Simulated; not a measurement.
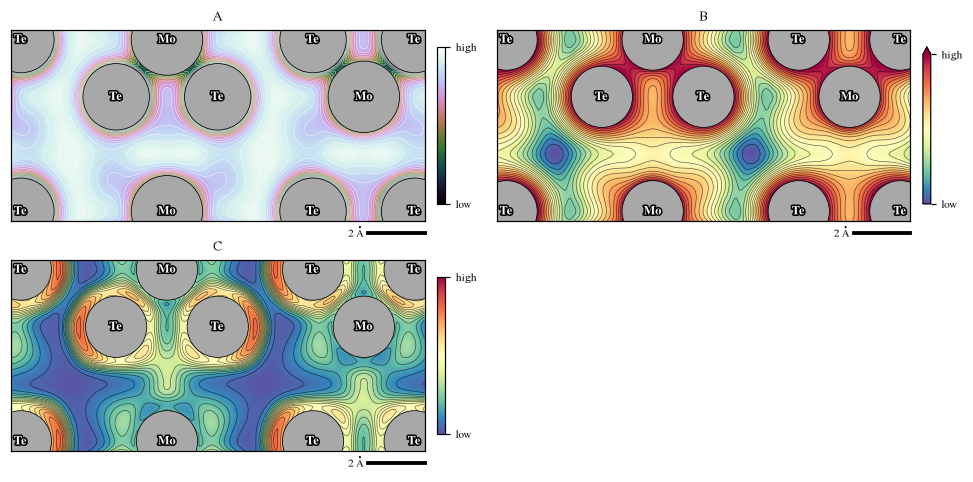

Te2Mo: 3 fields on the (110) plane of the conventional cell, with unlabelled colour scales. Grey discs cover the atomic cores.

Space group P6₃/mmc; not relaxed (largest force 0.3 eV/Å).

Theory: Kohn-Sham DFT of a periodic cell, HSE06, built-in PAW.

Match the panels to the quantities (electron localisation function, electrostatic potential energy of an electron and valence pseudo-density).

Panel A: electrostatic potential energy of an electron (low next to the atoms, rising into the space between them). Panel B: valence pseudo-density. Panel C: electron localisation function. From the grid: Te–Mo (2.72 Å): the density is about 0.46 e/Å³ at the midpoint; the ELF is about 0.60 at the midpoint.

Cost: a run of the HSE06 band structure behind this (6 atoms in its input) took 2.7 min on one NVIDIA H100 GPU, with 2 threads of AMD EPYC 7R13 (Zen 3). The host was shared, and the program was a development build.
